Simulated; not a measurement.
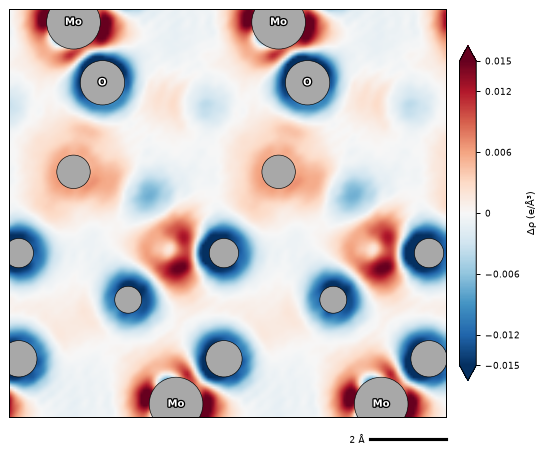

MoPbO$_{4}$. Difference of the valence pseudo-densities of two functionals at the same geometry, on the (101̄) plane of the calculation cell: PBE less r2SCAN.

Both computed with an electronic-structure code (plane waves, PAW), on the same k-point mesh. Grey discs cover the atomic cores.

```
Mo Pb O
1.0
     5.42652   -0.00033    0.00317
     0.00037    5.42659    0.00245
     2.70988    2.71048    5.98664
Mo Pb O
2 2 8
Direct
  0.87500 0.12501 0.75000
  0.12500 0.87499 0.25000
  0.37500 0.62500 0.75000
  0.62500 0.37500 0.25000
  0.27639 0.65183 0.41400
  0.65185 0.80963 0.91399
  0.93417 0.27639 0.91399
  0.80962 0.93416 0.41399
  0.19038 0.06584 0.58601
  0.06583 0.72361 0.08601
  0.72361 0.34817 0.58600
  0.34815 0.19037 0.08601
```

What does the difference map show?

Against r2SCAN, PBE gives less density around O (−0.011 e/Å³ on average at 0.7 Å from the nucleus).

Time and hardware: of two timed runs behind this (inputs of 12 atoms), the shorter took 53 s of wall time and the longer 92 s, on one NVIDIA H100 GPU, with 2 threads of AMD EPYC 7R13 (Zen 3). The hosts were shared with other jobs. The program was a development build.
